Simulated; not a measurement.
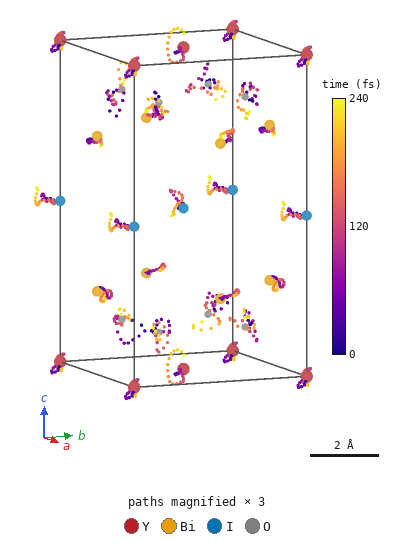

A Born-Oppenheimer molecular dynamics run of a 16-atom cell of YBi₂IO₄ (set up in P4/mmm), 240 fs long. Dots mark each atom's position at evenly spaced times, coloured by time; spheres stand at the starting positions. The excursions are magnified 3 times. Seen slightly off an axis in the simulation cell.

All numbers below come from an electronic-structure code, DFT PBE+D3(BJ), scalar-relativistic, plane waves, PAW. Run with plane-wave cutoff 420 eV; k-point mesh 2 × 2 × 2; Fermi-Dirac smearing 0.0689 eV; volume 1.02 times that of the reference crystal; Langevin thermostat (NVT); set temperature 800 K; time step 8 fs; friction 0.05 per fs.

How do the atoms move?

Answer. In the second half of the run the atoms are, in the root-mean-square, this far from where they began (common drift taken out): I 0.17 Å, O 0.15 Å, Bi 0.14 Å, Y 0.14 Å. That is small against the typical shortest distance between atoms in the first frame, about 2.3 Å: the atoms vibrate about their sites and the arrangement holds. Over the second half the temperature averages 674 K (spread ±128 K). The potential energy in the second half lies on average 70.6 meV per atom above the first frame. The mean pressure there is 1.2 GPa. The time step of 8 fs is long for the fastest vibrations here (lightest element oxygen).

Run time: the PBE+D3(BJ) dynamics run behind this (16 atoms in its input) took 89 s (wall time) on 4 threads (processor not recorded). Launch command: `dft run input.yaml --threads 4 --pin off --max-ram 5120MiB --backend cpu --events-out ev --progress --plain --runs-dir out`. The program was a development build.
